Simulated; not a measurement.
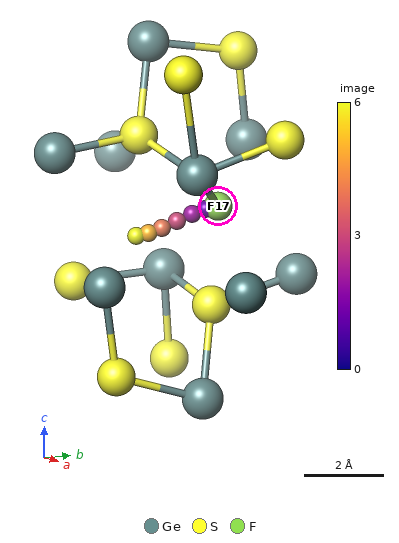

NEB run on a defect cell of composition Ge₈S₈F (cell charge −1) (17 atoms in the cell). Images are numbered from 0 (start) to 6 (end). The start is drawn whole; smaller spheres mark the moving atoms (F) in the later images, joined by lines and coloured by the number of the image. The picture is a ball-and-stick view of the atoms within 4.7 Å of the middle of the path, seen slightly off an axis. The moving atom is ringed, with any periodic copies. Bonds to atoms that aren't drawn are left out.

Method: DFT PBE, scalar-relativistic, plane waves, PAW.

Input file:
```yaml
crystal:
  lattice:
    - [0.0, 3.6648200652, -4.458243773]
    - [0.0, 3.6648200652, 4.458243773]
    - [10.7854110842, 0.0, 0.0]
  atoms:
    - { symbol: Ge, position: [0.9565711541, 0.3083550401, 0.8676451425] }
    - { symbol: Ge, position: [0.4405335839, 0.7924113359, 0.8677826346] }
    - { symbol: Ge, position: [0.051333039, 0.6992021234, 0.16764736] }
    - { symbol: Ge, position: [0.5029236849, 0.248592146, 0.1230366167] }
    - { symbol: Ge, position: [0.9462897462, 0.8032675465, 0.6240992998] }
    - { symbol: Ge, position: [0.4494934379, 0.3001127215, 0.588349904] }
    - { symbol: Ge, position: [0.0406913144, 0.191937909, 0.4157942469] }
    - { symbol: Ge, position: [0.5581038287, 0.7097519675, 0.4167987391] }
    - { symbol: S, position: [0.8678204242, 0.3751331795, 0.6491829471] }
    - { symbol: S, position: [0.37438452, 0.8818214772, 0.6492075482] }
    - { symbol: S, position: [0.128913171, 0.6214827832, 0.3852137786] }
    - { symbol: S, position: [0.62561548, 0.1245206755, 0.3717818965] }
    - { symbol: S, position: [0.3702205289, 0.3786704833, 0.8042447136] }
    - { symbol: S, position: [0.8772446193, 0.8717560719, 0.8489393391] }
    - { symbol: S, position: [0.6349346555, 0.6497475257, 0.2006683606] }
    - { symbol: S, position: [0.1007630566, 0.1162217971, 0.1996358928] }
    - { symbol: F, position: [0.3156830236, 0.4374941302, 0.0327179797] }
total_charge: -1
basis:
  ecutwfc: 420
  xc_grid: 2
kpoints:
  mp_grid: { grid: [3, 3, 2], shift: [0.0, 0.0, 0.5] }
hamiltonian:
  xc: pbe
scf:
  occupations: { method: gaussian, width: 0.02 }
output:
  forces: true
neb:
  images: 5
  f_tol: 0.05
  max_iterations: 70
  order_check: false
  final_atoms:
    - { symbol: Ge, position: [0.998592146, 0.2529236849, 0.8769633833] }
    - { symbol: Ge, position: [0.4492021234, 0.801333039, 0.83235264] }
    - { symbol: Ge, position: [0.0583550401, 0.7065711541, 0.1323548575] }
    - { symbol: Ge, position: [0.5424113359, 0.1905335839, 0.1322173654] }
    - { symbol: Ge, position: [0.941937909, 0.7906913144, 0.5842057531] }
    - { symbol: Ge, position: [0.4597519675, 0.3081038287, 0.5832012609] }
    - { symbol: Ge, position: [0.0501127215, 0.1994934379, 0.411650096] }
    - { symbol: Ge, position: [0.5532675465, 0.6962897462, 0.3759007002] }
    - { symbol: S, position: [0.8745206755, 0.37561548, 0.6282181035] }
    - { symbol: S, position: [0.3714827832, 0.878913171, 0.6147862214] }
    - { symbol: S, position: [0.1251331795, 0.6178204242, 0.3508170529] }
    - { symbol: S, position: [0.6318214772, 0.12438452, 0.3507924518] }
    - { symbol: S, position: [0.3997475257, 0.3849346555, 0.7993316394] }
    - { symbol: S, position: [0.8662217971, 0.8507630566, 0.8003641072] }
    - { symbol: S, position: [0.6217560719, 0.6272446193, 0.1510606609] }
    - { symbol: S, position: [0.1286704833, 0.1202205289, 0.1957552864] }
    - { symbol: F, position: [0.1874941302, 0.0656830236, -0.0327179797] }
```

Command:
```bash
dft run input.yaml --threads 4 --pin off --max-ram 10240MiB --backend cpu --events-out ev --progress --plain --runs-dir out
```

> Describe the path and its energy.

The F atom travels furthest, 2.24 Å from end to end, roughly along [−1 −3 −1], on a straight line. At the highest image its nearest neighbour (Ge) is 2.10 Å away, against 1.94 Å at the start, and the surrounding atoms stand up to 0.26 Å off the mean of their end positions. The barrier is about 0.112 eV in both directions, with image 3 at the top; the ends have the same energy. The band converged in 5 iterations, with a climbing image at the top.

Limits of the set-up: the periodic images lie only 5.8 Å apart, so the values are limited by the cell's size; the cell is charged, on a uniform background, and energies carry no finite-size correction.

Cost: 5.5 min on 4 threads of Arm Neoverse V2, with other jobs on the host, peak memory 2.3 GiB.
